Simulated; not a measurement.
The structure in question:

```
CELL_PARAMETERS angstrom
3.24081 0.00000 0.00000
-1.62040 2.80662 0.00000
0.00000 0.00000 11.48835
ATOMIC_POSITIONS crystal
Cu 0.33333 0.66667 0.25000
Cu 0.66667 0.33333 0.75000
Sc 0.00000 0.00000 0.00000
Sc 0.00000 0.00000 0.50000
O 0.33333 0.66667 0.08950
O 0.66667 0.33333 0.58950
O 0.33333 0.66667 0.41050
O 0.66667 0.33333 0.91050
```

Q: Say what kind of structure these coordinates give.

A: Formula: ScCuO2. The symmetry is that of P6_3/mmc (No. 194), on a primitive hexagonal lattice. It belongs to the family called delafossite (2H) type. Cell content 2 Sc, 2 Cu, 4 O; Z = 2. Cu bonds to two O in a linear arrangement at 1.84 Å. About every Sc there are six O in a distorted octahedral arrangement at 2.13 Å. About every O there are three Sc and one Cu in a distorted tetrahedral arrangement (2.13 Å to Sc, 1.84 Å to Cu). The bonds build a three-dimensional framework.

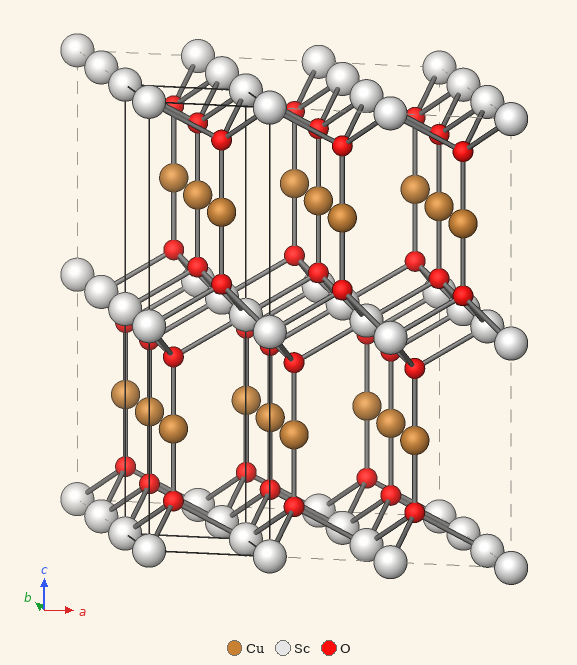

This ball-and-stick model is shown slightly off an axis. A block of 3×3×1 cells is shown, with one conventional unit cell in solid outline. Colours: scandium white, copper orange, oxygen red.

Where the cell comes from: a measured structure from the Crystallography Open Database, scaled to 102.2 % of the listed volume. No relaxation was applied. An electronic-structure calculation with the program was run on it.

The run behind this (8 atoms in its input) took 89 s of wall time on one thread (processor not recorded). The program was a development build.
